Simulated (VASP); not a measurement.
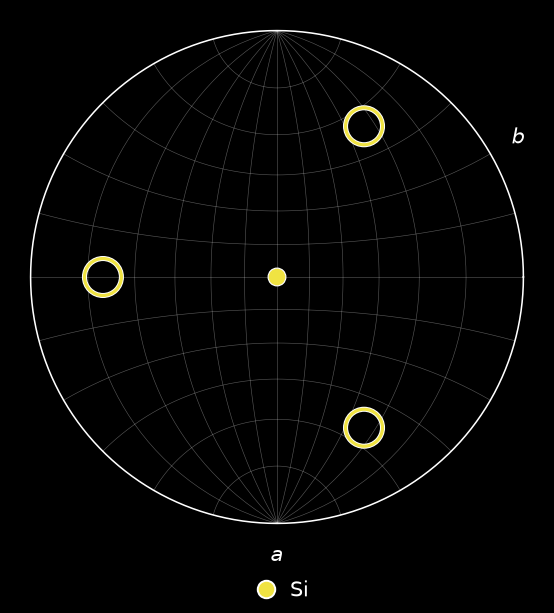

For SiC, coordinates from a relaxation with VASP Kohn-Sham DFT of a periodic cell, BLYP with D3, VASP PAW PBE potentials, recommended (VASP 6.6.1): directions from one carbon atom at (0, 0, 0) to its bonded neighbours, in stereographic projection down c (filled: above the plane of the page or in it, open: below). Symmetry computed with spglib at a tolerance of 0.002 Å; standard conventional cell.

Neighbours are counted up to 2.17 Å for Si.

```yaml
crystal:
  lattice:
    - [3.10187, 0.00000, 0.00000]
    - [-1.55094, 2.68630, 0.00000]
    - [0.00000, 0.00000, 10.15381]
  atoms:
    - { symbol: Si, position: [0.00000, 0.00000, 0.18793] }
    - { symbol: Si, position: [0.00000, 0.00000, 0.68793] }
    - { symbol: Si, position: [0.33333, 0.66667, 0.43786] }
    - { symbol: Si, position: [0.66667, 0.33333, 0.93786] }
    - { symbol: C, position: [0.00000, 0.00000, 0.00040] }
    - { symbol: C, position: [0.00000, 0.00000, 0.50040] }
    - { symbol: C, position: [0.33333, 0.66667, 0.24982] }
    - { symbol: C, position: [0.66667, 0.33333, 0.74982] }
```

Question: How many neighbours are there, and at what angles?

Answer: 4: 4 Si at 1.90 Å. Angles between bonds: 109° (3×), 110° (3×).

Question: What is the site's symmetry in the crystal?

Answer: Point group 3m (C3v), order 6: one threefold axis, three mirror planes. In No. 186, P6₃mc this is Wyckoff position 2a.

Timing: the BLYP+D3 cell relaxation behind this (8 atoms in its input) took 3.3 min (wall time) on one MPI rank of AMD EPYC 7R13 (Zen 3). Launch command: `mpirun -np 1 vasp_std > vasp.out`. The host was shared with other jobs.
